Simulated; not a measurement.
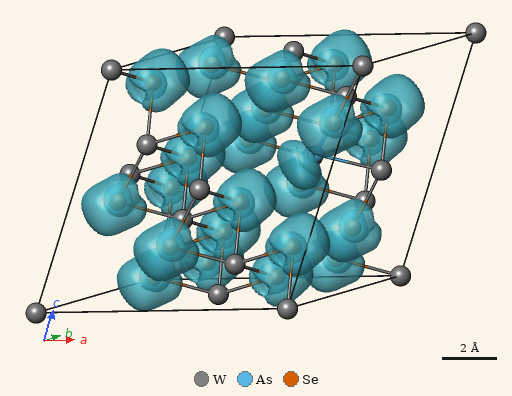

*AsW₁₂Se₂₃ (cell with a defect). Isosurface of the ELF at 0.7 (cyan), seen at an oblique angle. Core shells and regions of very low density are left out. Sticks mark near contacts.*

The program warned that a starting moment wasn't kept; spin-polarised, but the moments vanished.

These are results of DFT PBE+D3(BJ), scalar-relativistic, plane waves, PAW, not measurements.

Core electrons are frozen (PAW), and the valence fields are smoothed inside the atomic spheres.

What do the ELF domains correspond to?

Answer. The surface consists of one lobe on As, pointing away from the bonds (lone pairs) and 23 regions wrapped around Se (the valence shell of each), counted in one cell of 36 atoms. Regions shared between cells count once. Profiles from the grid: W–Se (2.53 Å): the ELF is about 0.50 at the midpoint. As–W (2.56 Å): the ELF is about 0.55 at the midpoint.

Timing: the PBE+D3(BJ) relaxation behind this (36 atoms in its input) took 5.1 min of wall time on 4 threads of Intel Xeon 6975P-C (Granite Rapids), with a peak memory of 5.3 GiB. The host was shared, so the time is rough. The program was a development build.
